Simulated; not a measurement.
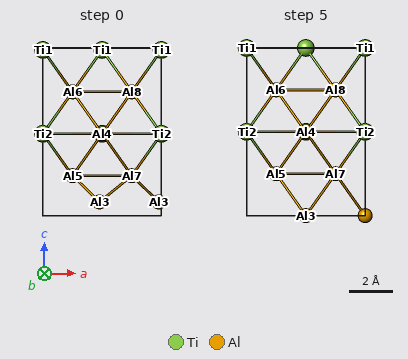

The structure of a crystal of TiAl3 (set up in P1) before (left) and after (right) a relaxation, at one scale.

Style: ball-and-stick. Shown: the larger cell on standard axes (2 times the calculation's cell), along the b axis.

All numbers below come from DFT r2SCAN, scalar-relativistic, plane waves, PAW. (plane-wave cutoff 500 eV; k-point mesh 8 × 8 × 4; occupations gaussian; smearing width 0.15 eV; no spin polarisation; cell and atoms relaxed; force threshold 0.01 eV/Å; at most 80 steps)

What changed between the two?

Answer. After 4 accepted moves (5 points after the start) the energy has fallen by 275 meV per atom. Largest force component: 6.1 eV/Å at the start, 0.0068 eV/Å at the end. Pressure: 6.53 GPa at the start and −0.01 GPa at the end. At 1 point the geometry stayed and the basis and grid were re-selected for the new cell (energy shift of less than 0.05 meV per atom at most each time). The largest move is that of Al3, 0.66 Å along [1 0 −3]. Largest moves by element: Al 0.66 Å, Ti 0.09 Å. The cell stays as it was. Some distances before and after: Al3–Al6 3.427 → 2.798 Å, Al3–Al8 3.403 → 2.798 Å, Al3–Al5 2.242 → 2.796 Å, Al3–Al8 (another image) 3.323 → 2.798 Å. Within 0.06 Å the space group is Cm at the start and Pm-3m at the end; at a tighter tolerance it can be lower.

Timing: the r2SCAN cell relaxation behind this (8 atoms in its input) took 5.2 min on 2 threads of Arm Neoverse V2, with a peak memory of 0.88 GiB. The command was `dft run input.yaml --threads 2 --pin off --max-ram 5120MiB --backend cpu --events-out ev --progress --plain --runs-dir out`. The host was shared with other jobs. The program was a development build.
